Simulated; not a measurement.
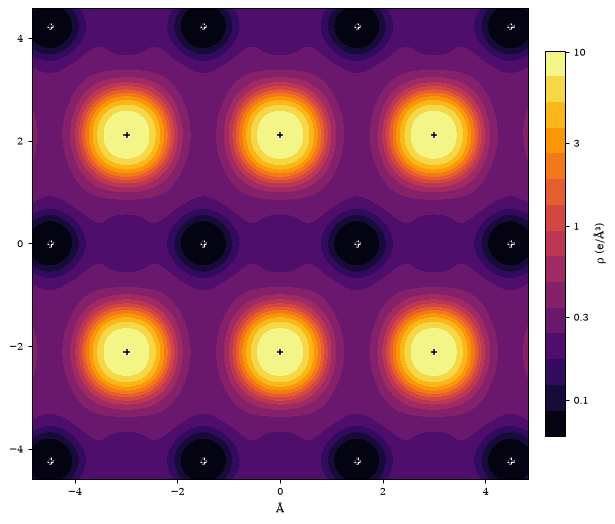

The valence pseudo-density on a plane through atoms (crosses mark nuclei in the plane).

Theory: DFT PBE, scalar-relativistic, plane waves, PAW.

Candidates:
A. AlCo4, a = 2.58 Å, b = 2.58 Å, c = 29.92 Å, α = 90.00°, β = 90.00°, γ = 120.00°. Space group R-3m; a cell that goes back to a database of computed crystals (as listed there, or changed since), not necessarily the ambient phase; spin-polarised.
B. AlRu, a = 2.99 Å, b = 2.99 Å, c = 2.99 Å, α = 90.00°, β = 90.00°, γ = 90.00°. Space group Pm-3m; computed pressure about 3 GPa in this cell; computed without spin polarisation.
C. Al, a = 4.04 Å, b = 4.04 Å, c = 4.04 Å, α = 90.00°, β = 90.00°, γ = 90.00°. Space group Fm-3m; computed without spin polarisation.

Which candidate gave the map?

Answer. Candidate B: AlRu on the (11̄0) plane of the conventional cell, which holds Al and Ru. Al–Ru (2.59 Å): ρ at the midpoint is about 0.36 e/Å³.

Wall time of the runs: PBE cell relaxation (2 runs), 2.4 to 11 s each on 1 to 2 threads; PBE single point (5 atoms), 5.2 min on one thread. They ran on various AMD EPYC and Arm Neoverse processors. This isn't a like-for-like benchmark. The hosts were shared, so the times are rough. The program was a development build.
